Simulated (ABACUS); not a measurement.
# Sr: band-structure run

- system: Sr (Fm-3m, 1 atom in the cell)
- method: Kohn-Sham DFT of a periodic cell, rSCAN, SG15 ONCV 1.2 PBE, no spin polarisation (ABACUS 3.10.1)

The structure derives from an entry of the Crystallography Open Database. It belongs to a series of runs on one base structure; here: bands on the converged density.

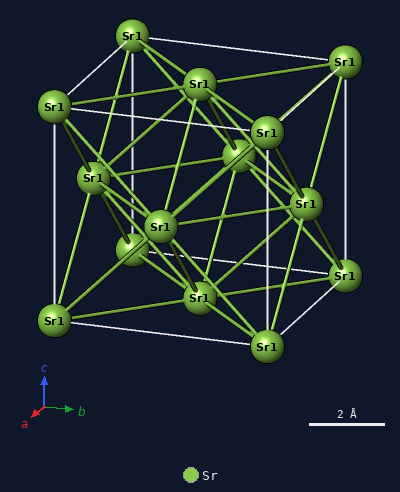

**Figure 1.** The structure as given in the input (ball-and-stick view of the cell 4 times as large as that of the calculation, set on its symmetry axes, seen at an oblique angle; atoms are numbered from 1 in the order of the input). Near neighbours in the crystal (not all of them lie inside the picture): Sr has 12 Sr at 4.30 Å.

### Summary

- outcome: converged
- space group (tolerance 0.01 Å): Fm-3m (225)
- electrons treated: 10
- Fermi energy of the self-consistent step: 4.793 eV
- hardware: 4 threads of Intel Xeon (Sapphire Rapids), 16 GiB of memory available, shared host
- wall time: 33 s (CPU time 2.2 min)
- peak memory: 0.44 GiB

### Input
```
INPUT_PARAMETERS
suffix              Sr
calculation         nscf
basis_type          pw
pseudo_dir          ./
symmetry            -1
dft_functional      MGGA_X_RSCAN+MGGA_C_RSCAN
ecutwfc             79.0
pseudo_rcut         10
nspin               1
nbands              15
ks_solver           dav
smearing_method     fd
smearing_sigma      0.00367493
scf_thr             1e-08
scf_nmax            100
mixing_type         broyden
mixing_beta         0.7
mixing_tau          1
init_chg            file
pw_diag_thr         1e-07
out_band            1
kpar                4
```

### File STRU
```
ATOMIC_SPECIES
Sr 87.6200 Sr_ONCV_PBE-1.2.upf

LATTICE_CONSTANT
1.8897261246

LATTICE_VECTORS
0.0000000000 3.0423500000 3.0423500000
3.0423500000 0.0000000000 3.0423500000
3.0423500000 3.0423500000 0.0000000000

ATOMIC_POSITIONS
Direct

Sr
0.0
1
0.0000000000 0.0000000000 0.0000000000 1 1 1
```

### File KPT
```
K_POINTS
12
Line
0.00000000 0.00000000 0.00000000 10 // G
0.50000000 0.00000000 0.50000000 10 // X
0.50000000 0.25000000 0.75000000 10 // W
0.37500000 0.37500000 0.75000000 10 // K
0.00000000 0.00000000 0.00000000 10 // G
0.50000000 0.50000000 0.50000000 10 // L
0.62500000 0.25000000 0.62500000 10 // U
0.50000000 0.25000000 0.75000000 10 // W
0.50000000 0.50000000 0.50000000 10 // L
0.37500000 0.37500000 0.75000000 1 // K
0.62500000 0.25000000 0.62500000 10 // U
0.50000000 0.00000000 0.50000000 1 // X
```

Run as:
```bash
OMP_NUM_THREADS=1 mpirun -np 4 abacus > log
```

### What the program printed
```
ABACUS v3.10.1

               Atomic-orbital Based Ab-initio Computation at UStc

 ------------------------------------------------------------------------------------

 READING GENERAL INFORMATION
                           global_out_dir = OUT.Sr/
                           global_in_card = INPUT
                               pseudo_dir = ./
                              orbital_dir =
                                    DSIZE = 4
                                    GSIZE = 1

 READING UNITCELL INFORMATION
                                    ntype = 1
                  lattice constant (Bohr) = 1.88973
              lattice constant (Angstrom) = 1

 READING ATOM TYPE 1
                               atom label = Sr
                      L=0, number of zeta = 1
                      L=1, number of zeta = 1
                      L=2, number of zeta = 1
             number of atom for this type = 1

                        TOTAL ATOM NUMBER = 1
DIRECT COORDINATES
    atom                   x                   y                   z     mag                  vx                  vy                  vz
taud_Sr1            0.0000000000        0.0000000000        0.0000000000  0.0000        0.0000000000        0.0000000000        0.0000000000

                          Volume (Bohr^3) = 380.062
                             Volume (A^3) = 56.3193

 Lattice vectors: (Cartesian coordinate: in unit of a_0)
                   +0            +3.04235            +3.04235
             +3.04235                  +0            +3.04235
             +3.04235            +3.04235                  +0
 Reciprocal vectors: (Cartesian coordinate: in unit of 2 pi/a_0)
            -0.164347           +0.164347           +0.164347
            +0.164347           -0.164347           +0.164347
            +0.164347           +0.164347           -0.164347
 The esolver type has been set to : ksdft_pw

                PAO radial cut off (Bohr) = 10

 Read in pseudopotential file is Sr_ONCV_PBE-1.2.upf
                     pseudopotential type = NC
          exchange-correlation functional = PBE
                 nonlocal core correction = 0
                        valence electrons = 10
                                     lmax = 2
                           number of zeta = 0
                     number of projectors = 6
                           L of projector = 0
                           L of projector = 0
                           L of projector = 1
                           L of projector = 1
                           L of projector = 2
                           L of projector = 2
 XC functional updated to : MGGA_X_RSCAN+MGGA_C_RSCAN
          exchange-correlation functional = MGGA_X_RSCAN+MGGA_C_RSCAN
     initial pseudo atomic orbital number = 0

 SETUP THE ELECTRONS NUMBER
            electron number of element Sr = 10
      total electron number of element Sr = 10
            AUTOSET number of electrons:  = 10
                           occupied bands = 5
                                   NBANDS = 15
                                   NLOCAL = 9

%%%%%%%%%%%%%%%%%%%%%%%%%%%%%%%%%%%%%%%%%%%%%%%%%%%%%%%%%%%%%%%%%%%%%%%%%%%%%%%%%%%%%%%%%%%%%%%%%%%%%%%%%%
 Warning: the number of valence electrons in pseudopotential > 2 for Sr: [Kr] 5s2
 Pseudopotentials with additional electrons can yield (more) accurate outcomes, but may be less efficient.
 If you're confident that your chosen pseudopotential is appropriate, you can safely ignore this warning.
%%%%%%%%%%%%%%%%%%%%%%%%%%%%%%%%%%%%%%%%%%%%%%%%%%%%%%%%%%%%%%%%%%%%%%%%%%%%%%%%%%%%%%%%%%%%%%%%%%%%%%%%%%

 SETUP THE PLANE WAVE BASIS
 energy cutoff for charge/potential (unit:Ry) = 316
            fft grid for charge/potential = [ 45, 45, 45 ]
                        fft grid division = [ 1, 1, 1 ]
        big fft grid for charge/potential = [ 45, 45, 45 ]
                                     nbxx = 91125
                                     nrxx = 91125

 SETUP PLANE WAVES FOR CHARGE/POTENTIAL
                    number of plane waves = 35845
                         number of sticks = 1417

 PARALLEL PW FOR CHARGE/POTENTIAL
     PROC   COLUMNS(POT)             PW
        1           1417          35845
 --------------- sum -------------------
        1           1417          35845
                            number of |g| = 354
                                  max |g| = 28.5224
                                  min |g| = 0

----------- Double Check Mixing Parameters Begin ------------
mixing_type: broyden
mixing_beta: 0.7
mixing_gg0: 1
mixing_gg0_min: 0.1
mixing_ndim: 8
----------- Double Check Mixing Parameters End ------------

 SETUP K-POINTS
                                    nspin = 1
                                   nkstot = 102
K-POINTS DIRECT COORDINATES
 KPOINTS    DIRECT_X    DIRECT_Y    DIRECT_Z  WEIGHT
       1  0.00000000  0.00000000  0.00000000  1.0000
       2  0.05000000  0.00000000  0.05000000  1.0000
       3  0.10000000  0.00000000  0.10000000  1.0000
       4  0.15000000  0.00000000  0.15000000  1.0000
       5  0.20000000  0.00000000  0.20000000  1.0000
       6  0.25000000  0.00000000  0.25000000  1.0000
       7  0.30000000  0.00000000  0.30000000  1.0000
       8  0.35000000  0.00000000  0.35000000  1.0000
       9  0.40000000  0.00000000  0.40000000  1.0000
      10  0.45000000  0.00000000  0.45000000  1.0000
      11  0.50000000  0.00000000  0.50000000  1.0000
      12  0.50000000  0.02500000  0.52500000  1.0000
      13  0.50000000  0.05000000  0.55000000  1.0000
      14  0.50000000  0.07500000  0.57500000  1.0000
      15  0.50000000  0.10000000  0.60000000  1.0000
      16  0.50000000  0.12500000  0.62500000  1.0000
      17  0.50000000  0.15000000  0.65000000  1.0000
      18  0.50000000  0.17500000  0.67500000  1.0000
      19  0.50000000  0.20000000  0.70000000  1.0000
      20  0.50000000  0.22500000  0.72500000  1.0000
      21  0.50000000  0.25000000  0.75000000  1.0000
      22  0.48750000  0.26250000  0.75000000  1.0000
      23  0.47500000  0.27500000  0.75000000  1.0000
      24  0.46250000  0.28750000  0.75000000  1.0000
      25  0.45000000  0.30000000  0.75000000  1.0000
      26  0.43750000  0.31250000  0.75000000  1.0000
      27  0.42500000  0.32500000  0.75000000  1.0000
      28  0.41250000  0.33750000  0.75000000  1.0000
      29  0.40000000  0.35000000  0.75000000  1.0000
      30  0.38750000  0.36250000  0.75000000  1.0000
[... 72 further k points ...]

           k-point number in this process = 26
       minimum distributed K point number = 25

[... K-POINTS CARTESIAN COORDINATES: 26 rows ...]

[... K-POINTS DIRECT COORDINATES: 26 rows ...]

 SETUP PLANE WAVES FOR WAVE FUNCTIONS
     energy cutoff for wavefunc (unit:Ry) = 79
              fft grid for wave functions = [ 45, 45, 45 ]
                    number of plane waves = 5577
                         number of sticks = 421

 PARALLEL PW FOR WAVE FUNCTIONS
     PROC   COLUMNS(POT)             PW
        1            421           5577
 --------------- sum -------------------
        1            421           5577

 SETUP NONLOCAL PSEUDOPOTENTIALS IN PLANE WAVE BASIS
 Sr non-local projectors:
 projector 1 L=0
 projector 2 L=0
 projector 3 L=1
 projector 4 L=1
 projector 5 L=2
 projector 6 L=2
      TOTAL NUMBER OF NONLOCAL PROJECTORS = 18

 Init Non-Local PseudoPotential table :
 Init Non-Local-Pseudopotential done.

                                     npwx = 4573

 -------------------------------------------
 NONSELF-CONSISTENT
 -------------------------------------------
                                 init_chg = file
 try to read charge from file
 Read in the charge density: OUT.Sr//Sr-CHARGE-DENSITY.restart
 try to read kinetic energy density from file
 Read in the kinetic energy density: OUT.Sr//Sr-TAU-DENSITY.restart

 PW ALGORITHM --------------- ION=   1  ELEC=   1--------------------------------
 k(1/102) Iter steps (avg)=12 threshold=1e-07
 k(2/102) Iter steps (avg)=12 threshold=1e-07
 k(3/102) Iter steps (avg)=18 threshold=1e-07
 k(4/102) Iter steps (avg)=20 threshold=1e-07
 k(5/102) Iter steps (avg)=17 threshold=1e-07
 k(6/102) Iter steps (avg)=15 threshold=1e-07
 k(7/102) Iter steps (avg)=15 threshold=1e-07
 k(8/102) Iter steps (avg)=15 threshold=1e-07
 k(9/102) Iter steps (avg)=16 threshold=1e-07
 k(10/102) Iter steps (avg)=16 threshold=1e-07
 k(11/102) Iter steps (avg)=17 threshold=1e-07
 k(12/102) Iter steps (avg)=17 threshold=1e-07
 k(13/102) Iter steps (avg)=17 threshold=1e-07
 k(14/102) Iter steps (avg)=15 threshold=1e-07
 k(15/102) Iter steps (avg)=17 threshold=1e-07
 k(16/102) Iter steps (avg)=18 threshold=1e-07
 k(17/102) Iter steps (avg)=19 threshold=1e-07
 k(18/102) Iter steps (avg)=18 threshold=1e-07
 k(19/102) Iter steps (avg)=20 threshold=1e-07
 k(20/102) Iter steps (avg)=20 threshold=1e-07
 k(21/102) Iter steps (avg)=15 threshold=1e-07
 k(22/102) Iter steps (avg)=22 threshold=1e-07
 k(23/102) Iter steps (avg)=20 threshold=1e-07
 k(24/102) Iter steps (avg)=20 threshold=1e-07
 k(25/102) Iter steps (avg)=21 threshold=1e-07
 k(26/102) Iter steps (avg)=20 threshold=1e-07
[... levels at 26 k points of this process ...]

 Density error is 0.00000000000
                          Error Threshold = 1.00000000000e-07
----------------------------------------------------------
     Energy           Rydberg                 eV
----------------------------------------------------------
 E_KohnSham     -62.2910261762       -847.5128902641
 E_KS(sigma->0) -62.2897942850       -847.4961295236
 E_Harris       -62.2910261762       -847.5128902641
 E_band         -10.6765886088       -145.2624402818
 E_one_elec     -28.5340473427       -388.2256308620
 E_Hartree      14.7652929119        200.8921162404
 E_xc           -8.6459518190        -117.6342093721
 E_Ewald        -39.8738561439       -542.5116447893
 E_entropy(-TS) -0.0024637825        -0.0335214810
 E_descf        0.0000000000         0.0000000000
 E_exx          0.0000000000         0.0000000000
 E_Fermi        0.3592078156         4.8872730580
----------------------------------------------------------

 charge density convergence is achieved
 final etot is -847.51289026 eV
 EFERMI = 4.8872730580 eV

 STATE ENERGY(eV) AND OCCUPATIONS    NSPIN == 1
 1/26 kpoint (Cartesian) = 0.0000 0.0000 0.0000 (4573 pws)
       1       -33.2940      0.0196078
       2       -14.3385      0.0196078
       3       -14.3385      0.0196078
       4       -14.3385      0.0196078
       5        1.04710      0.0196078
       6        7.54183    1.71889e-25
       7        7.54183    1.71888e-25
       8        7.54183    1.71888e-25
       9        9.06919    9.30594e-39
      10        9.06919    9.30593e-39
      11        12.2360    2.89568e-66
      12        14.3787    7.09810e-85
      13        14.3787    7.09809e-85
      14        14.3787    7.09808e-85
      15        16.2839        0.00000

 2/26 kpoint (Cartesian) = 0.0000 0.016435 0.0000 (4545 pws)
       1       -33.2936      0.0196078
       2       -14.3432      0.0196078
       3       -14.3402      0.0196078
       4       -14.3402      0.0196078
       5        1.10263      0.0196078
       6        7.44865    1.10822e-24
       7        7.56663    1.04677e-25
       8        7.56663    1.04677e-25
       9        8.96297    7.78639e-38
      10        9.09099    6.01732e-39
      11        12.3928    1.25893e-67
      12        14.1938    2.86148e-83
      13        14.4078    3.96611e-85
      14        14.4078    3.96611e-85
      15        16.7095        0.00000

 3/26 kpoint (Cartesian) = 0.0000 0.032869 0.0000 (4525 pws)
       1       -33.2924      0.0196078
       2       -14.3567      0.0196078
       3       -14.3451      0.0196078
       4       -14.3451      0.0196078
       5        1.26726      0.0196078
       6        7.20462    1.45947e-22
       7        7.64195    2.32055e-26
       8        7.64195    2.32055e-26
       9        8.66398    3.07894e-35
      10        9.15524    1.66459e-39
      11        12.8251    2.21673e-71
      12        13.9377    4.80539e-81
      13        14.4686    1.17410e-85
      14        14.4686    1.17409e-85
      15        17.5993        0.00000

 4/26 kpoint (Cartesian) = 0.0000 0.049304 0.0000 (4520 pws)
       1       -33.2904      0.0196078
       2       -14.3774      0.0196078
       3       -14.3527      0.0196078
       4       -14.3527      0.0196078
       5        1.53505      0.0196078
       6        6.88084    9.47337e-20
       7        7.77036    1.77945e-27
       8        7.77036    1.77945e-27
       9        8.22767    1.89731e-31
      10        9.25841    2.11463e-40
      11        13.4533    7.73807e-77
      12        13.8354    3.71238e-80
      13        14.4708    1.12363e-85
      14        14.4708    1.12363e-85
      15        17.3896        0.00000

 5/26 kpoint (Cartesian) = 0.0000 0.065739 0.0000 (4536 pws)
       1       -33.2880      0.0196078
       2       -14.4031      0.0196078
       3       -14.3624      0.0196078
       4       -14.3624      0.0196078
       5        1.89563      0.0196078
       6        6.53734    9.12338e-17
       7        7.72651    4.27696e-27
       8        7.95539    4.39659e-29
       9        7.95539    4.39658e-29
      10        9.39426    1.39722e-41
      11        13.9044    9.34112e-81
      12        14.2016    2.44872e-83
      13        14.2698    6.26765e-84
      14        14.2698    6.26765e-84
      15        16.1744        0.00000

 6/26 kpoint (Cartesian) = 0.0000 0.082173 0.0000 (4552 pws)
       1       -33.2853      0.0196078
       2       -14.4310      0.0196078
       3       -14.3730      0.0196078
       4       -14.3730      0.0196078
       5        2.33316      0.0196078
       6        6.21231    6.07159e-14
       7        7.22508    9.69418e-23
       8        8.20083    3.24521e-31
       9        8.20083    3.24521e-31
      10        9.55345    5.78847e-43
      11        13.8004    7.47530e-80
      12        13.8004    7.47530e-80
      13        14.0996    1.88363e-82
      14        14.9618        0.00000
      15        15.0048        0.00000

[... levels at 20 further k points ...]

 --------------------------------------------
 !FINAL_ETOT_IS -847.5128902640638 eV
 --------------------------------------------

 Output bands in file: OUT.Sr/BANDS_1.dat
```

### Standard output
```
ABACUS v3.10.1

               Atomic-orbital Based Ab-initio Computation at UStc

 dft_functional readin is: MGGA_X_RSCAN+MGGA_C_RSCAN
 dft_functional in pseudopot file is: PBE
 Please make sure this is what you need

%%%%%%%%%%%%%%%%%%%%%%%%%%%%%%%%%%%%%%%%%%%%%%%%%%%%%%%%%%%%%%%%%%%%%%%%%%%%%%%%%%%%%%%%%%%%%%%%%%%%%%%%%
 Warning: the number of valence electrons in pseudopotential > 2 for Sr: [Kr] 5s2
 Pseudopotentials with additional electrons can yield (more) accurate outcomes, but may be less efficient.
 If you're confident that your chosen pseudopotential is appropriate, you can safely ignore this warning.
%%%%%%%%%%%%%%%%%%%%%%%%%%%%%%%%%%%%%%%%%%%%%%%%%%%%%%%%%%%%%%%%%%%%%%%%%%%%%%%%%%%%%%%%%%%%%%%%%%%%%%%%%

 UNIFORM GRID DIM        : 45 * 45 * 45
 UNIFORM GRID DIM(BIG)   : 45 * 45 * 45
func,idMGGA_X_RSCAN 493
func,idMGGA_C_RSCAN 494
 ---------------------------------------------------------
 ---------------------------------------------------------
 SPIN    KPOINTS         PROCESSORS  THREADS
 1       102             4           4
 ---------------------------------------------------------
 Use plane wave basis
 ---------------------------------------------------------
 ELEMENT NATOM       XC
 Sr      1
 ---------------------------------------------------------
 Initial plane wave basis and FFT box
 ---------------------------------------------------------
 -------------------------------------------
 NONSELF-CONSISTENT :
 -------------------------------------------
 START CHARGE      : file
 ITER       ETOT/eV          EDIFF/eV         DRHO         DKIN     TIME/s
 DA1     -8.47512890e+02   0.00000000e+00   0.0000e+00   0.0000e+00  32.77
```
